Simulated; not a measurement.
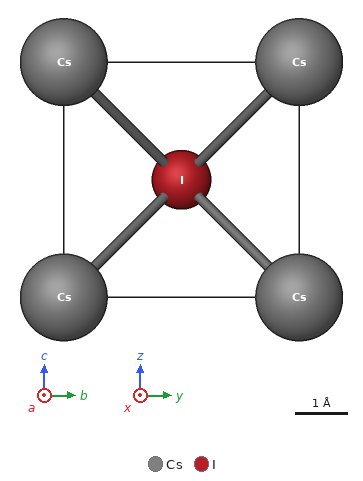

Energy scan for crystalline CsI (Pm-3m), in which the cell is strained along z alone, with the atoms kept at their fractional coordinates. x, y and z are the Cartesian axes of the input. The picture shows the reference cell. A ball-and-stick model of the cell of the calculation, seen along the a axis.

These are results of DFT LDA, scalar-relativistic, plane waves, PAW, not measurements. (plane-wave cutoff 420 eV; k-point mesh 6 × 6 × 6; occupations gaussian; smearing width 0.05 eV; no spin polarisation). Energies (free energies at the smearing named) are counted from the cell as listed in its source, which wasn't relaxed.

Input file:
```yaml
crystal:
  lattice:
    - [4.5667, 0.0, 0.0]
    - [0.0, 4.5667, 0.0]
    - [0.0, 0.0, 4.5667]
  atoms:
    - { symbol: Cs, position: [0.0, 0.0, 0.0] }
    - { symbol: I, position: [0.5, 0.5, 0.5] }
basis:
  ecutwfc: 420
kpoints:
  mp_grid: { grid: [6, 6, 6] }
hamiltonian:
  xc: lda
scf:
  occupations: { method: gaussian, width: 0.05 }
output:
  forces: true
  stress: true
  eigenvalues: true
```

Launched with:
```bash
dft run input.yaml --threads 1 --pin off --max-ram 1228MiB --backend cpu --events-out ev --progress --plain --runs-dir out
```

Give the energy at each point (the strain: −0.020, −0.010, 0.000, 0.005, 0.015, 0.020).

Answer.
```csv
strain,E − E(ref) (meV/atom)
−0.020,−7.1
−0.010,−3.9
0.000,0.0
0.005,2.2
0.015,6.9
0.020,9.6
```

Of the computed points the lowest is at the strain −0.02, −7.1 meV/atom. The energy is still falling at the end of the range, so the minimum along this coordinate lies there or beyond. At the ends of the scan the energy is −7.1 meV/atom (−0.02) and 9.6 meV/atom (0.02). The unrelaxed reference is under a pressure of −1.4 GPa, which tilts the curve. The distortion takes the space group from Pm-3m to P4/mmm. At the strain −0.02 the cell of the drawing goes c 4.567 → 4.475 Å.

Timing: 6 of the runs behind this (LDA single point; inputs of 2 atoms) took 5.1 to 8.6 s of wall time each (median 7.7 s), on one thread (processor not recorded). The program was a development build.
